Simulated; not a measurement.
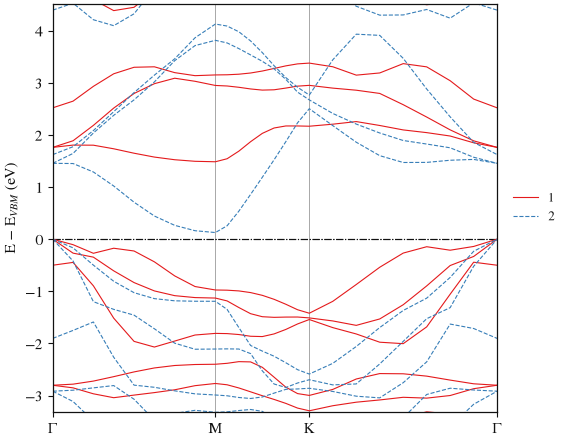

Band structures of HfSeS (slab), 3 atoms in the cell, in two conditions, on a common k axis. Each is counted from its own valence-band top. DFT PBE+D3(BJ), scalar-relativistic, plane waves, PAW, no spin polarisation.

Which set of bands belongs to which condition: +7 % biaxial strain or −4 % biaxial strain?

1: +7 % biaxial strain; 2: −4 % biaxial strain. With +7 % biaxial strain the gap along the path is 1.48 eV, indirect; with −4 % biaxial strain the gap along the path is 0.13 eV, indirect.

The top valence band spans 1.4 eV in the first set and 2.6 eV in the second.

Spin-orbit coupling is left out, which matters for Hf.

Time and hardware: of two timed runs behind this (PBE+D3(BJ) relaxation; inputs of 3 atoms), the shorter took 49 s of wall time and the longer 53 s, on one thread (processor not recorded). The program was a development build.
